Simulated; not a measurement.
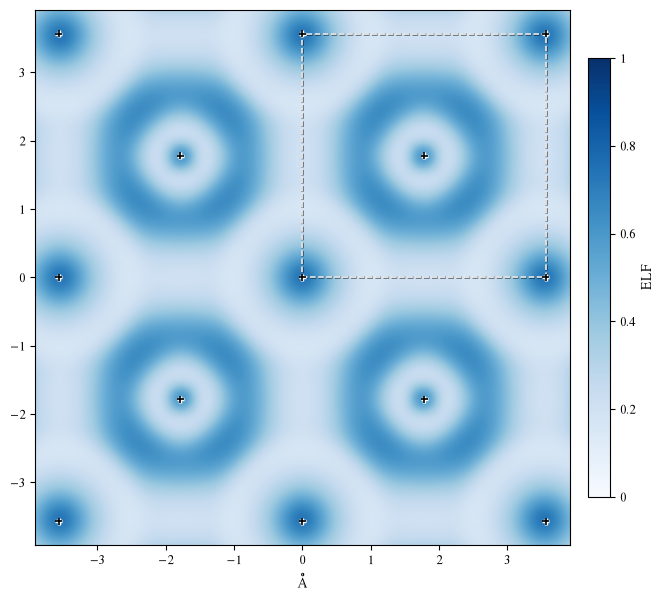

The ELF on a plane through atoms (crosses mark nuclei in the plane).

Level of theory: Kohn-Sham DFT of a periodic cell, PBE, built-in PAW.

Candidates:
A. SiNi3, a = 3.57 Å, b = 3.57 Å, c = 3.57 Å, α = 90.00°, β = 90.00°, γ = 90.00°. Space group Pm-3m; computed pressure about −9 GPa in this cell; the program warned that a starting moment wasn't kept; spin-polarised, but the moments vanished.
B. CsHgCl3, a = 5.48 Å, b = 5.48 Å, c = 5.48 Å, α = 90.00°, β = 90.00°, γ = 90.00°. Space group Pm-3m.
C. SnS, a = 4.20 Å, b = 11.63 Å, c = 4.23 Å, α = 90.00°, β = 90.00°, γ = 90.00°. Space group Cmcm; not relaxed (largest force 0.6 eV/Å); computed pressure about −3 GPa in this cell.

Which candidate gave the map?

Candidate A: SiNi3 on the (010) plane of the conventional cell, which holds Ni and Si. Si–Ni (2.52 Å): the ELF peaks at about 0.65 in the valence shell of Si, 0.9 Å from its nucleus, and is about 0.40 at the midpoint.

Cost: 3 timed runs behind this (PBE single point; inputs of 4 to 5 atoms) took 2.5 to 12 s of wall time each, on 1 to 2 threads of Intel Xeon at 2.3 GHz or Intel Xeon at 2.7 GHz. The hosts were shared, so the times are rough. The program was a development build.
